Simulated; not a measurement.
A series of calculations on Li

## 1. A change

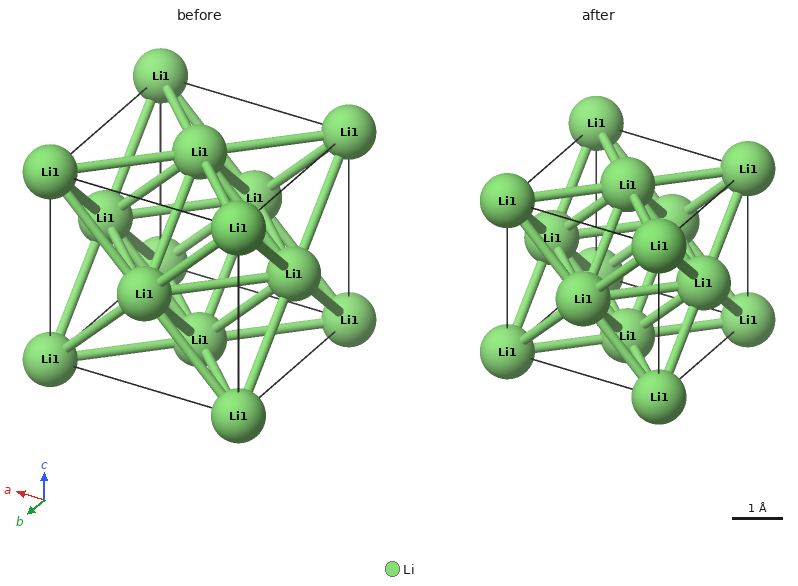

Left: crystalline Li (set up in Fm-3m). Right: the same structure after one change, at the same scale. A ball-and-stick model of the conventional cell (4 times the calculation's cell), seen from a free direction. Lengths and directions refer to the drawn axes.

Level of theory: DFT r2SCAN, scalar-relativistic, plane waves, PAW. Settings: plane-wave cutoff 500 eV; occupations gaussian; smearing width 0.1 eV; no spin polarisation. The k-mesh is chosen for each cell (16×16×16, 20×20×20).

The crystal is put under a hydrostatic pressure of 25 GPa. Cell and atoms are relaxed at that pressure.

> How do the computed properties respond?

Energy change: +483 meV per atom. (The two runs use different k-meshes.) Pressure: 0.0 GPa before, 25.0 GPa after. Cell: a = b = c 4.376 → 3.524 Å (−19.5 %). Volume −47.8 %. No atom moves by more than 0.005 Å relative to the cell. Near-neighbour distances before and after: Li–Li 3.095 → 2.492 Å. The space group stays Fm-3m (No. 225).

## 2. A change

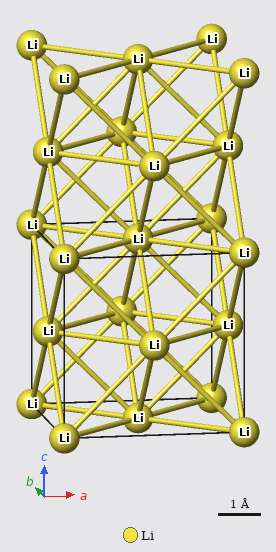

Reference structure: solid Li (set up in Fm-3m). A ball-and-stick model of the conventional cell (4 times the calculation's cell), repeated 1 × 1 × 2 with one cell outlined, seen slightly off an axis. Lengths and directions refer to the drawn axes.

Computed with DFT r2SCAN, scalar-relativistic, plane waves, PAW. (plane-wave cutoff 500 eV; occupations gaussian; smearing width 0.1 eV; no spin polarisation) The k-mesh is chosen for each cell (16×16×16, 20×20×20).

Change: Every lithium atom is replaced by copper, which gives Cu. Cell and atoms are relaxed again (to zero pressure within 0.1 GPa, forces under 0.01 eV/Å).

> What does the calculation give for the changed structure?

The volume per atom goes from 20.96 to 11.44 Å³. The volume changes by −45.4 %, with a = b = c 4.376 → 3.577 Å (−18.3 %). The space group stays Fm-3m (No. 225).

Drawn alike, the variant:

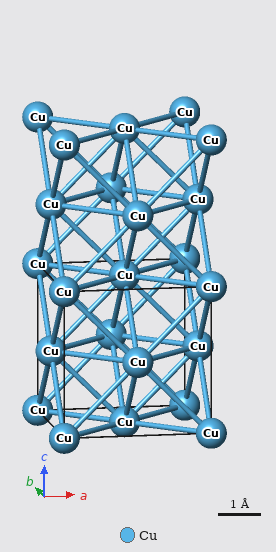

## 3. Series

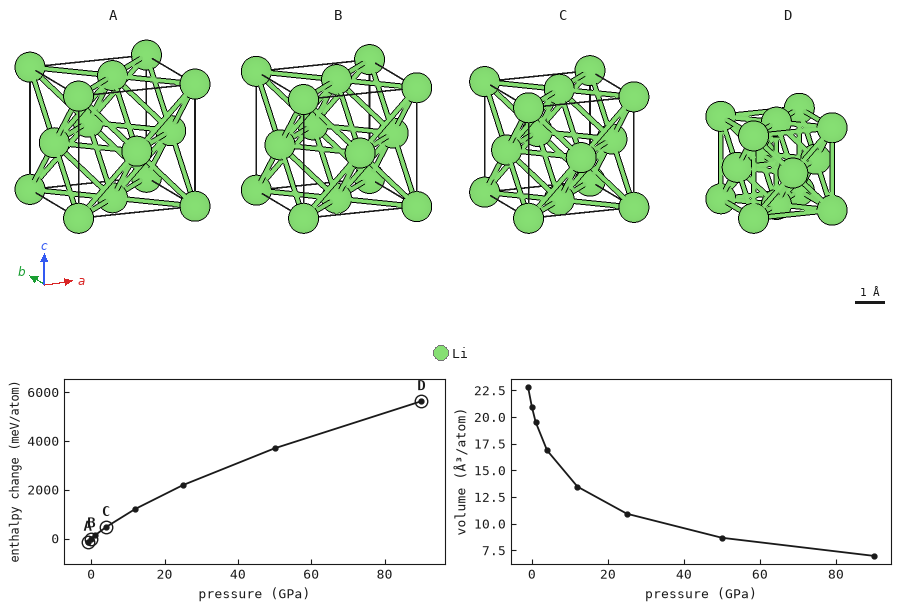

Members of a series of calculations on a crystal of Li (set up in Fm-3m), marked on the first curve. A ball-and-stick model of the conventional cell (4 times the calculation's cell), seen slightly off an axis. Lengths and directions refer to the drawn axes.

The calculation used DFT r2SCAN, scalar-relativistic, plane waves, PAW. Set-up: plane-wave cutoff 500 eV; occupations gaussian; smearing width 0.1 eV; no spin polarisation. The k-mesh is chosen for each cell (16×16×16, 18×18×18, 20×20×20, 22×22×22).

**How does the crystal respond to pressure?**

The structure is relaxed at several pressures. A (pressure −1.0 GPa): enthalpy change −136 meV/atom, volume 22.81 Å³ per atom. B (pressure 0.0 GPa): enthalpy change 0.0 meV/atom, volume 20.96 Å³ per atom. C (pressure 4.0 GPa): enthalpy change 465 meV/atom, volume 16.88 Å³ per atom. D (pressure 90.0 GPa): enthalpy change 5631 meV/atom, volume 6.99 Å³ per atom. The rest compares A with D. Cell: a = b = c 4.502 → 3.035 Å (−32.6 %). Volume −69.4 %. Some distances before and after: Li–Li 4.502 → 3.035 Å, Li–Li 3.183 → 2.146 Å.

Run times: 9 of the runs behind this took 1 to 21 s of wall time each (median 9.5 s), on 1 to 4 threads of AMD EPYC 9R45 (Zen 5) or Arm Neoverse V2. Launch command of the longest: `dft run input.yaml --threads 1 --pin off --max-ram 2560MiB --backend cpu --events-out ev --progress --plain --runs-dir out`. The hosts were shared with other jobs. The program was a development build.
